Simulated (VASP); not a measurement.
## A series of single points on CsBrF₆

System: CsBrF₆ (8 atoms in the cell).
Method: Kohn-Sham DFT of a periodic cell, PBE, VASP PAW PBE potentials, recommended, no spin polarisation (VASP 6.6.1).

The 7 runs differ only in the geometry, by an even scaling of the cell at fixed fractional positions. The structure derives from an entry of the Crystallography Open Database.

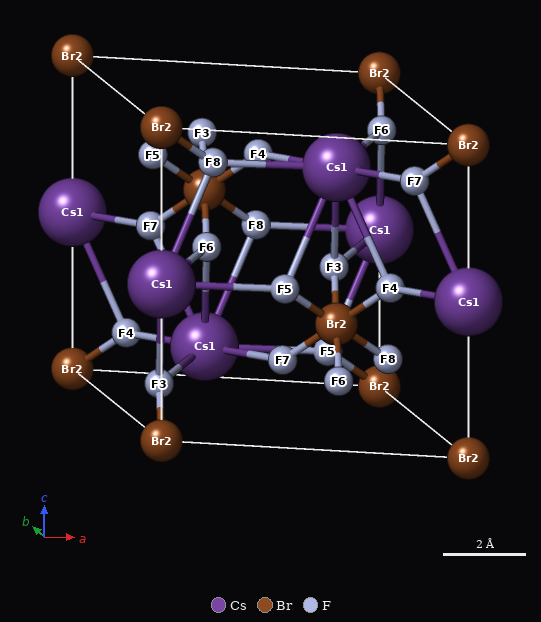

Figure 1. The structure of run 4 (ball-and-stick view of the cell 3 times as large as that of the calculation, set on its symmetry axes, seen slightly off an axis; atoms are numbered from 1 in the order of the input).

### INCAR of run 4
```
SYSTEM = CsBrF6
PREC     = Accurate       ! precision mode
ENCUT    = 520            ! plane-wave cutoff, eV
EDIFF    = 1E-7           ! SCF threshold, eV
ISMEAR   = -1             ! smearing method
SIGMA    = 0.05           ! smearing width, eV
LREAL    = .False.        ! projectors in reciprocal space
LASPH    = .True.         ! aspherical terms in the spheres
NELM     = 100            ! most SCF steps
ALGO     = Normal         ! electronic algorithm
ISIF     = 2              ! what is computed and relaxed
LWAVE    = .False.        ! write WAVECAR
LCHARG   = .False.        ! write CHGCAR
GGA      = PE             ! functional
NBANDS   = 39             ! bands
```

### KPOINTS of run 4
```
regular mesh
0
Gamma
  5 5 5
  0 0 0
```

### POSCAR of run 4
```
CsBrF6
1.0
    3.8996722729      2.2514768365      2.6542300613
   -3.8996722729      2.2514768365      2.6542300613
    0.0000000000     -4.5029536730      2.6542300613
Cs Br F
1 1 6
Direct
    0.5000000000      0.5000000000      0.5000000000
    0.0000000000      0.0000000000      0.0000000000
    0.1911000000      0.2958000000      0.9222000000
    0.2958000000      0.9222000000      0.1911000000
    0.9222000000      0.1911000000      0.2958000000
    0.8089000000      0.7042000000      0.0778000000
    0.7042000000      0.0778000000      0.8089000000
    0.0778000000      0.8089000000      0.7042000000
```

Command:
```bash
cat potpaw_PBE.64/Cs_sv/POTCAR potpaw_PBE.64/Br/POTCAR potpaw_PBE.64/F/POTCAR > POTCAR
mpirun -np 1 vasp_std > vasp.out
```

Lattice vectors (Å) and fractional positions of run 4:
```
   3.899672    2.251477    2.654230
  -3.899672    2.251477    2.654230
   0.000000   -4.502954    2.654230
Cs  0.500000  0.500000  0.500000
Br  0.000000  0.000000  0.000000
F   0.191100  0.295800  0.922200
F   0.295800  0.922200  0.191100
F   0.922200  0.191100  0.295800
F   0.808900  0.704200  0.077800
F   0.704200  0.077800  0.808900
F   0.077800  0.808900  0.704200
```

Run 6 has the same physical settings and fractional positions; its lattice vectors (Å) are:
```
   3.950990    2.281105    2.689158
  -3.950990    2.281105    2.689158
   0.000000   -4.562210    2.689158
```

### Results, with one run withheld

```csv
run,volume per atom (Å³),"free energy per atom, from the lowest run given (meV)",pressure (GPa),gap on the mesh (eV)
1,16.429,84.56,11.81,4.44
2,16.779,60.50,9.61,4.39
3,17.129,40.98,7.63,4.33
4,17.478,25.57,5.86,4.27
5,17.828,13.88,4.27,4.21
6,18.177,?,?,?
7,18.527,0.00,1.57,4.09
```

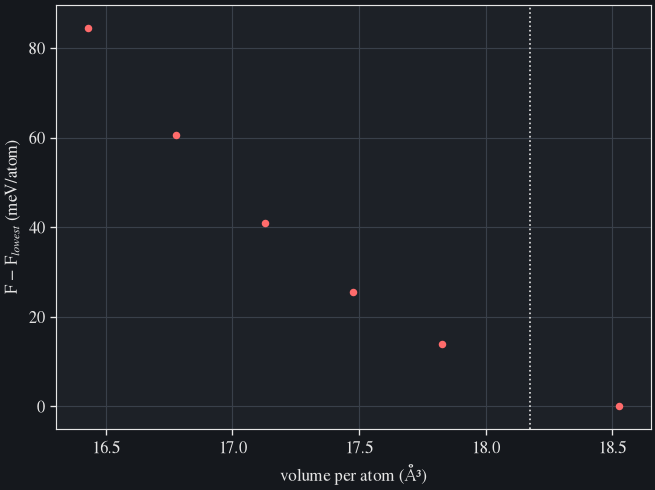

Figure 2. Free energy per atom of the runs given; the dotted line marks run 6.

Fit the runs given and predict run 6.

A cubic polynomial in V^(−2/3) (the Birch–Murnaghan form), fitted to the 6 runs given, misses them by at most 0.03 meV per atom. With x = V^(−2/3) − 0.14927 Å⁻², it reads F = 31.233 + 7469.6 x + 4.1324e+05 x² + 9.2593e+05 x³ (meV per atom). At run 6 it gives 5.45 meV per atom, and the run itself gives 5.45. The slope of the fit gives a pressure −dF/dV of 3.15 GPa there, and the run prints 2.85 GPa. The two needn't agree exactly: the fit is approximate, and the printed stress carries an error of its own. The fit has no minimum inside this range. The gap on the mesh goes, without turning, from 4.44 eV in run 1 to 4.09 eV in run 7; run 6 has 4.15 eV. These are gaps of this functional on this mesh, which can miss the band edges; they aren't the measured gap.

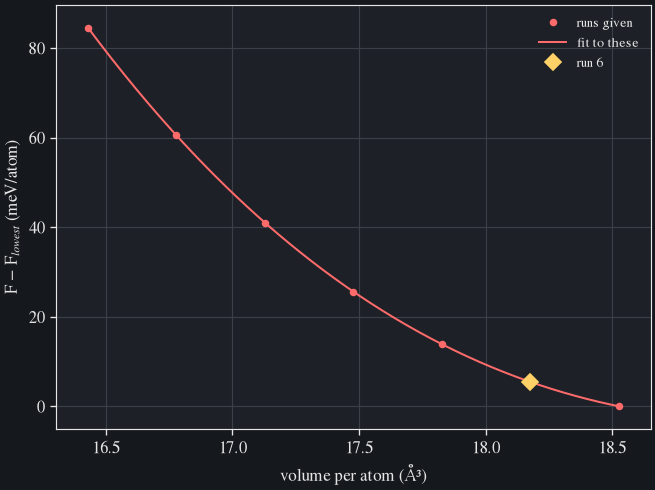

Figure 3. The fit and the withheld run.

### OSZICAR and lines of OUTCAR (run 6)
```
N       E                     dE             d eps       ncg     rms          rms(c)
DAV:   1     0.418279284830E+03    0.41828E+03   -0.31215E+04  1794   0.137E+03
DAV:   2    -0.615132045462E+01   -0.42443E+03   -0.41359E+03  2202   0.316E+02
DAV:   3    -0.328712435551E+02   -0.26720E+02   -0.26598E+02  2294   0.836E+01
DAV:   4    -0.330858682691E+02   -0.21462E+00   -0.21453E+00  2073   0.847E+00
DAV:   5    -0.330875206711E+02   -0.16524E-02   -0.16523E-02  2204   0.714E-01    0.493E+01
DAV:   6    -0.258106984916E+02    0.72768E+01   -0.19277E+01  1976   0.282E+01    0.485E+01
DAV:   7    -0.257094572060E+02    0.10124E+00   -0.19139E+00  1815   0.737E+00    0.405E+01
DAV:   8    -0.258688471678E+02   -0.15939E+00   -0.18561E+00  2043   0.890E+00    0.381E+01
DAV:   9    -0.256610550613E+02    0.20779E+00   -0.77552E-01  1997   0.577E+00    0.140E+00
DAV:  10    -0.256632609179E+02   -0.22059E-02   -0.40488E-02  2131   0.103E+00    0.521E-01
DAV:  11    -0.256631317981E+02    0.12912E-03   -0.20457E-03  2039   0.274E-01    0.165E-01
DAV:  12    -0.256631953172E+02   -0.63519E-04   -0.10966E-04  1984   0.586E-02    0.368E-02
DAV:  13    -0.256632010665E+02   -0.57494E-05   -0.63131E-06  2140   0.150E-02    0.482E-03
DAV:  14    -0.256632018349E+02   -0.76834E-06   -0.13876E-06  1978   0.759E-03    0.228E-02
DAV:  15    -0.256632018718E+02   -0.36920E-07   -0.15413E-07  1516   0.211E-03
   1 F= -.25663202E+02 E0= -.25663202E+02  d E =-.112891E-09
[... from OUTCAR:]
  free energy    TOTEN  =       -25.66320187 eV
  energy without entropy =      -25.66320187  energy(sigma->0) =      -25.66320187
 E-fermi :  -0.9294     XC(G=0):  -8.3579     alpha+bet : -6.8946
  free  energy   TOTEN  =       -25.6632018718 eV
  energy  without entropy=      -25.6632018717  energy(sigma->0) =      -25.66320187
```

Wall times with 8 atoms in the input: PBE equation of state (6 runs), 2.2 to 2.9 min each; PBE single point, 3.4 min. They ran on one MPI rank of AMD EPYC 7R43 (Zen 3). Each time covers all that its run computed. The hosts were shared with other jobs, which can slow a run.
